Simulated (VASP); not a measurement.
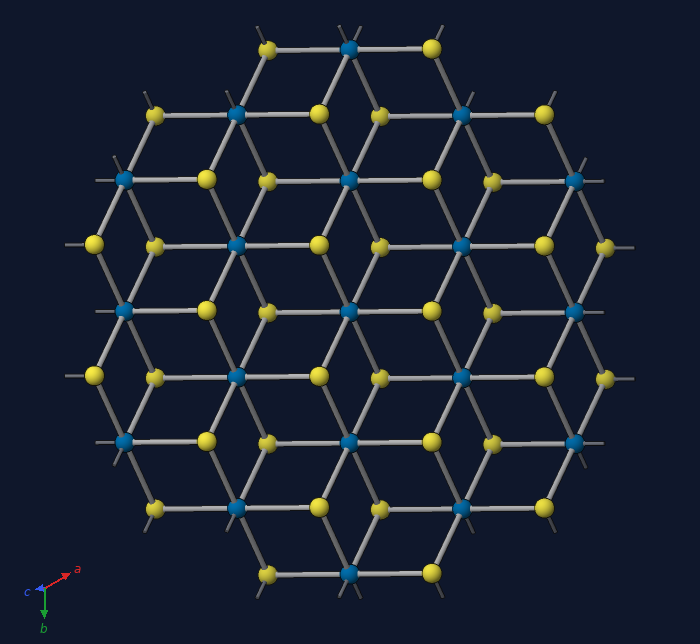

The picture shows a finite piece of the underlying net of a crystal structure, nodes on the atoms' positions. Nodes are coloured by topological kind. One layer is drawn. Edges to nodes outside the piece are drawn as stubs.

**What net is this?**

A binodal (3,6)-connected, two-periodic (layers) net. It is the kgd net, known from the layers of CdI2 (1T type).

**Give point symbol and coordination sequence of each kind of node.**

3-connected node: 4^3, sequence 3, 12, 9, 24, 15, 36; 6-connected node: 4^6.6^6.8^3, sequence 6, 6, 18, 12, 30, 18.

Origin of the net. HfS2 (space group P-3m1, No. 164): a cell listed in the Materials Project, as set up for an electronic-structure calculation. Bonds are taken as Hf–S below 2.9 Å; no other contact counts. Simplification: prune 0- and 1-connected atoms, fold 2-connected ones into links. S is a 3-connected node; Hf is a 6-connected node, in the ratio 2:1.

Run time: the PBE single point behind this (3 atoms in its input) took 27 s of wall time on one MPI rank of Intel Xeon Platinum 8559C (Emerald Rapids). The command was `mpirun -np 1 vasp_std > vasp.out`. The host was shared with other jobs, which can slow a run.
